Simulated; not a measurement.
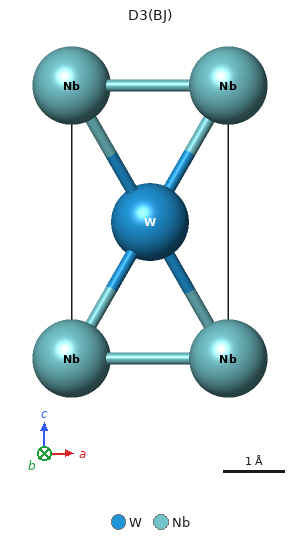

A crystal of NbW (set up in Cmmm), relaxed (cell and atoms) with several dispersion corrections. The picture shows the result with D3(BJ). A ball-and-stick model of the cell of the calculation, seen along the b axis.

Computed with an electronic-structure code: PBEsol, built-in PAW. Set-up: plane-wave cutoff 420 eV; k-point mesh 10 × 10 × 6; occupations fermi-dirac; smearing width 0.05 eV; no spin polarisation; cell and atoms relaxed; force threshold 0.01 eV/Å.

```
dispersion correction  volume (Å³/atom)  a (Å)  c (Å)
               D3(BJ)            15.944  2.740  4.502
                 none            16.433  2.765  4.553
           D3(BJ)-ATM            16.048  2.745  4.513
                   D4                 ?      ?      ?
```

Q: One row is withheld. What does the calculation give there?

A: With D4 the volume falls between D3(BJ)-ATM (16.048) and none (16.433). The calculation gives 16.250 Å³/atom (a = 2.757 Å, c = 4.532 Å). In order of volume: D3(BJ) < D3(BJ)-ATM < D4 < none; the spread is 3.1 %.

Each member starts from this one structure; whether another phase lies lower wasn't checked.

Run times: 4 timed runs behind this (inputs of 2 atoms) needed 15 to 17 s of wall time each, on 2 threads of Arm Neoverse V1. Of these: PBEsol cell relaxation, 15 s; PBEsol+D4 cell relaxation, 15 s; PBEsol+D3(BJ) cell relaxation, 17 s. This isn't a like-for-like benchmark. The hosts were shared, so the times are rough. The program was a development build.
